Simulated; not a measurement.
## Two runs on HgTe

System: HgTe (2 atoms in the cell).
Method of run 1: DFT, r2SCAN, plane waves, PAW, no spin polarisation.

The structure derives from an entry of the Crystallography Open Database. The geometry comes from this level: r2SCAN. Text and figures count atoms from 1; the logs count them from 0 in places.

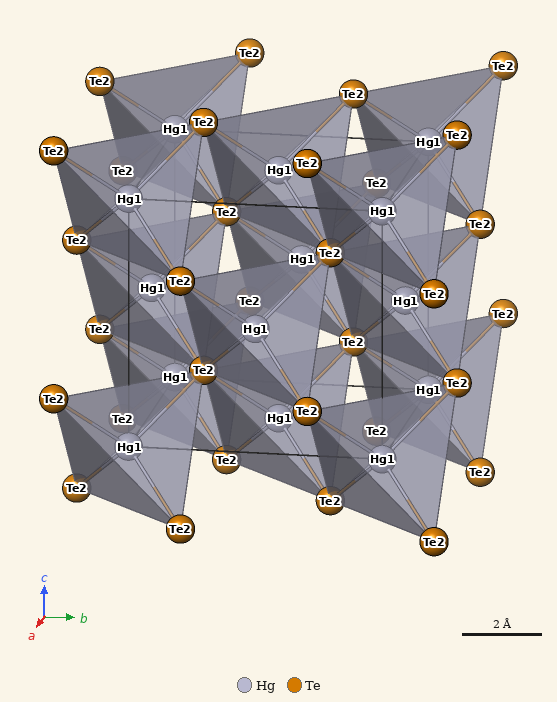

Fig. 1: The structure as given in the input (polyhedral view of the cell 4 times as large as that of the calculation, set on its symmetry axes, seen slightly off an axis; polyhedra are completed across the faces of the cell; atoms are numbered from 1 in the order of the input).

**The input, run 1**
```yaml
crystal:
  lattice:
    - [0.0, 3.2891972877, 3.2891972877]
    - [3.2891972877, 0.0, 3.2891972877]
    - [3.2891972877, 3.2891972877, 0.0]
  atoms:
    - { symbol: Hg, position: [0.0, 0.0, 0.0] }
    - { symbol: Te, position: [0.25, 0.25, 0.25] }
kpoints:
  mp_grid: { grid: [6, 6, 6] }
  band_path:
    path:
      - [0.0, 0.0, 0.0]
      - [-0.5, -0.5, 0.0]
      - [-0.375, -0.375, 0.25]
      - [-0.375, 0.0, 0.375]
      - [0.0, 0.0, 0.5]
      - [-0.5, -0.25, 0.25]
    npoints: 1
hamiltonian:
  xc: r2scan
scf:
  occupations: { method: fermi_dirac, width: 0.02 }
  n_extra_bands: 4
output:
  forces: true
  stress: true
  eigenvalues: true
```

Launched with:
```bash
dft run input.yaml --threads 2 --pin off --max-ram 3686MiB --backend cpu --events-out ev --progress --plain --runs-dir out
```

Hardware: 2 threads of Arm Neoverse V2, 128 GiB of memory available, shared host.

**Output, shortened to warnings, some set-up lines, iterations and results (run 1)**
```
Basis set: ecut = 500 eV, 1807 PW (Γ), exchange–correlation on 144×144×144 points (64 copies of the dense FFT grid, shifted against one another)
Symmetry: 24 space group operations
k-points: 16 of 216 (time reversal used)
Initial density: superposition of atomic densities (neutral atoms: chi_scale 0, normalization atom), corrected by the library's trained network
[...]
SCF iter   1: F=—  HF=-20823.034089 eV  |F-HF|=—  |Δ(HF+E_count)|=         —  Δρ=5.91e-3  dr2=2.04e-2  dr2_τ=1.55e-2  ethr=1.77e-3  ⟨swp⟩=6.4  Hψ=1698  notcnv=0
SCF iter   2: F=—  HF=-20823.034160 eV  |F-HF|=—  |Δ(HF+E_count)|=   7.10e-5  Δρ=2.85e-3  dr2=3.19e-3  dr2_τ=1.36e-3  ethr=5.67e-5  ⟨swp⟩=3.2  Hψ=780  notcnv=0
SCF iter   3: F=—  HF=-20823.033824 eV  |F-HF|=—  |Δ(HF+E_count)|=   3.36e-4  Δρ=1.51e-3  dr2=4.51e-4  dr2_τ=8.07e-5  ethr=8.85e-6  ⟨swp⟩=2.0  Hψ=544  notcnv=0
SCF iter   4: F=—  HF=-20823.034035 eV  |F-HF|=—  |Δ(HF+E_count)|=   2.10e-4  Δρ=1.60e-4  dr2=7.58e-6  dr2_τ=2.11e-6  ethr=1.25e-6  ⟨swp⟩=2.0  Hψ=548  notcnv=0
SCF iter   5: F=—  HF=-20823.034030 eV  |F-HF|=—  |Δ(HF+E_count)|=   4.49e-6  Δρ=2.61e-5  dr2=2.96e-7  dr2_τ=1.98e-8  ethr=2.11e-8  ⟨swp⟩=2.0  Hψ=617  notcnv=0
SCF iter   6: F=-20823.034030 eV  HF=-20823.034030 eV  |F-HF|=1.78e-8  |Δ(HF+E_count)|=   2.70e-7  Δρ=9.46e-6  dr2=2.40e-8  dr2_τ=3.69e-9  ethr=2.78e-10  ⟨swp⟩=6.7  Hψ=1560  …
SCF 1 converged in 6 iterations: F = -20823.034030 eV  dr2 = 2.40e-8
NSCF: frozen V_eff on 6 k-points
SCF converged after 6 iterations
Free energy (F): -20823.034030 eV
Harris-Foulkes:  -20823.034030 eV  (|F-HF|=1.78e-8)
Internal energy: -20823.033677 eV  (E = F + TS)
E sigma→0 (E₀):  -20823.033854 eV
Entropy (-TS):   -0.000354 eV (-0.177 meV/atom)
Fermi energy:    7.683391 eV
--- Per-component energies (eV) ---
  E_band       = -829.284970
  E_kinetic    = 782.678067
  E_local      = -4921.043256  (includes V_loc(G=0)·N_el)
  E_nonlocal   = -235.941985
  E_hartree    = 2385.069759
  E_xc         = -322.424246
  E_vxc        = -400.457616  (∫ρ·V_xc dr)
  E_paw        = -14657.997061  (= ΣΔE_a)
  E_vpaw       = -851.673605  (= ΣTr[D̂ρ^β])
  E_aug_tail   = 0.000349  (compensation charges beyond the density's cutoff)
  E_vtau       = 27.016558  (kinetic-family band-sum trace: ∫τ·v_τ [+ j·A + Jᵃ·Aᵃ] dr)
  E_ewald      = -3853.511231
  E_core_change = 0.135928  (= ΣΔE_core)
  E_smearing   = -0.000354  (= −TS)
  E_closure    = -0.000000  (closes the sum)
  Σ components = -20823.034030   (vs F -20823.034030, Δ=0.00e0)
--- Forces (eV/Å), atoms counted from 1 ---
  atom   1  Hg     0.00000000    -0.00000000     0.00000000
  atom   2  Te    -0.00000000     0.00000000    -0.00000000
  max |Σ_I F_I| component: 9.48e-17 eV/Å
--- Stress (GPa, compression-positive) ---
       -0.040649      -0.000000       0.000000
       -0.000000      -0.040649       0.000000
       -0.000000       0.000000      -0.040649
  P = ⅓ Tr σ = -0.0406 GPa (-0.406 kbar)
```

Run 2 used a changed input.

**The two runs side by side**

| quantity | run 1 | run 2 |
| --- | --- | --- |
| outcome | converged | converged |
| free energy per atom (eV) | −10411.5170 | −10396.8649 |
| gap on the mesh (eV) | 0.00 | 0.00 |
| pressure (GPa) | −0.04 | 1.28 |
| largest force (eV/Å) | 0.000 | 0.000 |
| SCF iterations | 6 | 6 |
| irreducible k-points | 16 | 16 |
| plane waves at Γ | 1807 | 1411 |
| wall time (shared host) | 4 s | 1.8 s |

What was changed in the input?

The change (lines with − go, lines with + come):
```diff
-  xc: r2scan
+  xc: pbe
```

The total energies belong to different methods, so their difference says nothing on which is more stable or more accurate. The pressure goes from −0.04 to 1.28 GPa. The functional changes from r2SCAN to PBE. The number of SCF iterations is the same. The default cutoff goes from 500 to 420 eV with the change. The plane waves at Γ go from 1807 to 1411.

**Output, shortened to warnings, some set-up lines, iterations and results (run 2)**
```
Basis set: ecut = 420 eV, 1411 PW (Γ), exchange–correlation on 64×64×64 points (8 copies of the dense FFT grid, shifted against one another)
Symmetry: 24 space group operations
k-points: 16 of 216 (time reversal used)
Initial density: superposition of atomic densities (neutral atoms: chi_scale 0, normalization atom), corrected by the library's trained network
[...]
SCF iter   1: F=—  HF=-20793.729617 eV  |F-HF|=—  |Δ(HF+E_count)|=         —  Δρ=1.07e-3  dr2=1.79e-3  ethr=1.77e-3  ⟨swp⟩=6.4  Hψ=1690  notcnv=0
SCF iter   2: F=—  HF=-20793.729669 eV  |F-HF|=—  |Δ(HF+E_count)|=   5.23e-5  Δρ=5.21e-4  dr2=2.20e-4  ethr=4.96e-6  ⟨swp⟩=3.1  Hψ=853  notcnv=0
SCF iter   3: F=—  HF=-20793.729760 eV  |F-HF|=—  |Δ(HF+E_count)|=   9.08e-5  Δρ=2.01e-4  dr2=2.65e-5  ethr=6.11e-7  ⟨swp⟩=2.0  Hψ=525  notcnv=0
SCF iter   4: F=—  HF=-20793.729827 eV  |F-HF|=—  |Δ(HF+E_count)|=   6.76e-5  Δρ=7.84e-5  dr2=4.43e-6  ethr=7.37e-8  ⟨swp⟩=2.1  Hψ=526  notcnv=0
SCF iter   5: F=—  HF=-20793.729849 eV  |F-HF|=—  |Δ(HF+E_count)|=   2.11e-5  Δρ=1.54e-5  dr2=1.54e-7  ethr=1.23e-8  ⟨swp⟩=2.0  Hψ=501  notcnv=0
SCF iter   6: F=-20793.729850 eV  HF=-20793.729850 eV  |F-HF|=2.14e-8  |Δ(HF+E_count)|=   1.25e-6  Δρ=2.44e-6  dr2=5.61e-9  ethr=2.78e-10  ⟨swp⟩=7.1  Hψ=1556  notcnv=0
SCF 1 converged in 6 iterations: F = -20793.729850 eV  dr2 = 5.61e-9
NSCF: frozen V_eff on 6 k-points
SCF converged after 6 iterations
Free energy (F): -20793.729850 eV
Harris-Foulkes:  -20793.729850 eV  (|F-HF|=2.14e-8)
Internal energy: -20793.729496 eV  (E = F + TS)
E sigma→0 (E₀):  -20793.729673 eV
Entropy (-TS):   -0.000354 eV (-0.177 meV/atom)
Fermi energy:    7.926230 eV
--- Per-component energies (eV) ---
  E_band       = -793.452917
  E_kinetic    = 783.468731
  E_local      = -4917.509047  (includes V_loc(G=0)·N_el)
  E_nonlocal   = -237.754694
  E_hartree    = 2382.541695
  E_xc         = -344.248076
  E_vxc        = -365.803121  (∫ρ·V_xc dr)
  E_paw        = -14606.717582  (= ΣΔE_a)
  E_vpaw       = -820.942498  (= ΣTr[D̂ρ^β])
  E_aug_tail   = 0.000709  (compensation charges beyond the density's cutoff)
  E_ewald      = -3853.511231
  E_smearing   = -0.000354  (= −TS)
  E_closure    = 0.000000  (closes the sum)
  Σ components = -20793.729850   (vs F -20793.729850, Δ=0.00e0)
--- Forces (eV/Å), atoms counted from 1 ---
  atom   1  Hg     0.00000000     0.00000000    -0.00000000
  atom   2  Te    -0.00000000     0.00000000     0.00000000
  max |Σ_I F_I| component: 1.11e-16 eV/Å
--- Stress (GPa, compression-positive) ---
        1.281473       0.000000      -0.000000
        0.000000       1.281473       0.000000
       -0.000000       0.000000       1.281473
  P = ⅓ Tr σ = 1.2815 GPa (12.815 kbar)
```

For both runs: Spin–orbit coupling is left out, which matters for Hg.
